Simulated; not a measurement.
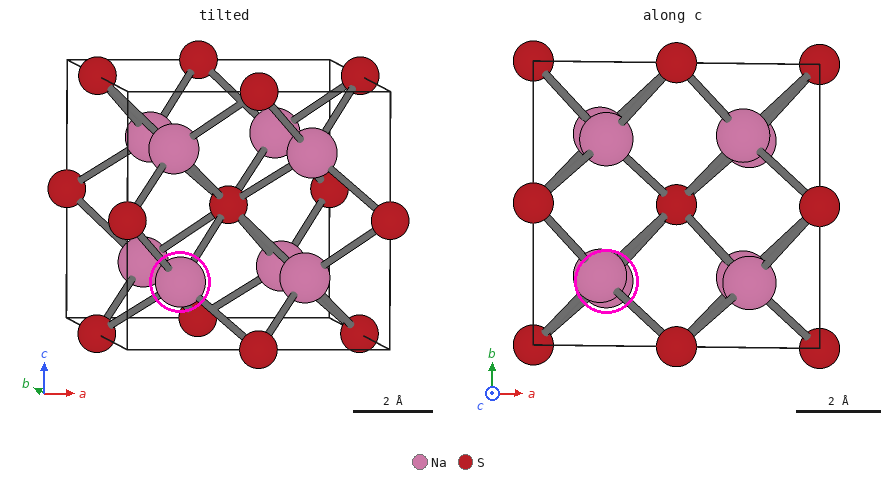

This ball-and-stick model is shown slightly off an axis and along the c axis. The drawn cell (a repeat of the simulation cell) is drawn as a box.

The lattice constants are a = 6.869 Å, b = 6.812 Å, c = 6.645 Å, α = 90.67°, β = 91.52°, γ = 90.68°.

Bond cut-offs: Na–S up to 3.52 Å (cut-off distances).

What composition does the cell have?

Na2S. The cell holds 8 Na, 4 S, counting shared atoms by their share.

Which atom does the ring mark, and what are its neighbours?

It is a sodium atom, bonded to four S in a distorted tetrahedral arrangement at about 2.8 to 3.0 Å.

What is S bonded to?

Eight Na in a distorted cubic arrangement at about 2.8 to 3.0 Å.

Is the bonded network molecular, chain-like, layered or three-dimensional?

The bonds build a three-dimensional framework.

Provenance: a structure as deposited in the Crystallography Open Database. The cell was then strained or its atoms displaced on purpose. A calculation with the program used it as input.

Time and hardware: the PBEsol single point behind this (3 atoms in its input) took 40 s of wall time on one thread (processor not recorded). The program was a development build.
